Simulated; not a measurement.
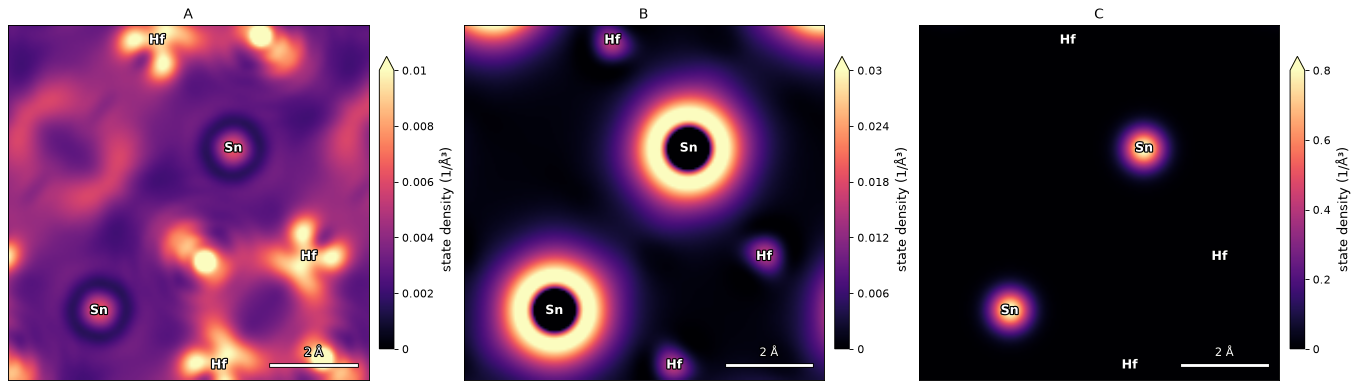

Hf₂Ni₂Sn: densities of the states in three energy windows, on the (111) plane of the conventional cell.

Space group P4/mbm; computed without spin polarisation. The cell comes from a database of computed structures, not from a measurement.

These are results of DFT PBE, scalar-relativistic, plane waves, PAW, not measurements.

In a PAW calculation such maps are meaningful between the atoms, not at the nuclei.

Match the panels to the energy ranges (zero at the Fermi level): −21.48 to −21.27 eV, −10.4 to −6.9 eV and −1.2 to 0.0 eV.

Answer. Panel A: −1.2 to 0.0 eV, the filled states just under the Fermi level, mainly Hf 5d (40 %), Ni 3d (40 %) and Sn 5p (10 %).
Panel B: −10.4 to −6.9 eV, the lower third of the occupied valence band, mainly Sn 5s (50 %), Hf 6s (15 %) and Hf 5d (15 %).
Panel C: −21.48 to −21.27 eV, a separate group of bands (semicore or deep states), mainly Sn 4d (over 95 %).
The characters are Löwdin shares on a minimal set of atomic orbitals.

Run time: 61 s on 2 threads of Arm Neoverse V2 (shared host), peak memory 1.2 GiB.
